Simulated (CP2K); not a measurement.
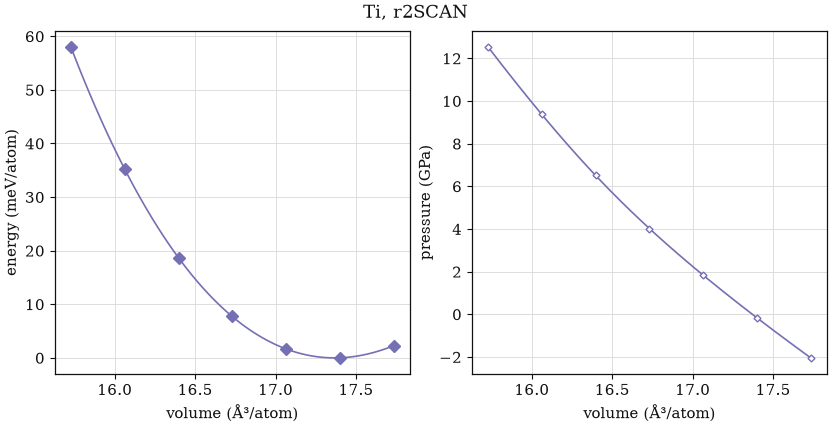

**Figure.** Energy and pressure against volume for Ti, space group Fm-3m (No. 225).

A third-order Birch–Murnaghan fit gives V0 = 17.37 Å³/atom, B0 = 98.2 GPa and B′ = 5.1. The energy is 58.03 meV/atom at volume 15.73 Å³/atom and 2.30 meV/atom at 17.73 Å³/atom; the lowest computed point is at volume 17.40 Å³/atom (−0.03 meV/atom). The pressure falls from 12.54 GPa at volume 15.73 Å³/atom to −2.05 GPa at 17.73 Å³/atom, and changes sign near 17.37 Å³/atom.

Calculation (CP2K 2026.2): DFT in Gaussian orbitals with a plane-wave density, no spin polarisation; energies at scaled volumes of the given cell, shape and fractions fixed, counted from the fit's minimum, third-order Birch-Murnaghan fit. Level: r2SCAN.

k mesh 11×11×11; occupations Fermi–Dirac; smearing width 0.01 eV; potentials GTH SCAN with UZH TZVP basis; density cutoff 9184 eV; program settings ngrids 5, basis sets Ti TZVP-MOLOPT-SCAN-GTH-q12, cutoff ry 675 Ry, rel cutoff ry 60 Ry.

Cell as given: a = 2.871 Å, b = 2.871 Å, c = 2.871 Å, α = 60.00°, β = 60.00°, γ = 60.00°; 1 atom.

The r2SCAN equation of state behind this took 20 min (wall time) on one thread of Arm Neoverse V1. The host was shared with other jobs, which can slow a run.
